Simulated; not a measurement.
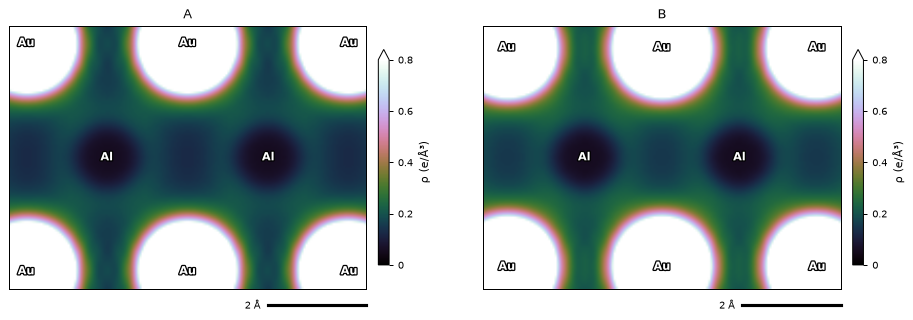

AlAu. The valence pseudo-density of two cells that differ in size, on the (011) plane of each (indices in the axes of the calculation cell), at one length scale and on one colour scale; one has 15.7 and the other 17.8 Å³ an atom.

Theory: Kohn-Sham DFT of a periodic cell, HSE06, built-in PAW.

In a PAW calculation such maps are meaningful between the atoms, not at the nuclei.

The larger cell:

```
Au Al
1.0
     3.28717    0.00000    0.00000
     0.00000    3.28717    0.00000
     0.00000    0.00000    3.28717
Au Al
1 1
Direct
  0.50000 0.50000 0.50000
  0.00000 0.00000 0.00000
```

The smaller cell: a = 3.158 Å, b = 3.158 Å, c = 3.158 Å, α = 90.00°, β = 90.00°, γ = 90.00°.

Question: Which is the denser cell? Describe the effect of the change.

Answer: Panel B is the smaller cell, by 11 % in volume. From the larger cell to the smaller, the shortest Al–Au contact goes from 2.85 to 2.74 Å, and the density at its midpoint from 0.26 to 0.31 e/Å³; the pressure goes from −9 to 4.7 GPa.

Cost: of two timed runs behind this (HSE06 single point; inputs of 2 atoms), the shorter took 8.9 s of wall time and the longer 12 s, on one NVIDIA H100 GPU, with 2 threads of AMD EPYC 7R13 (Zen 3). The hosts were shared, and the program was a development build.
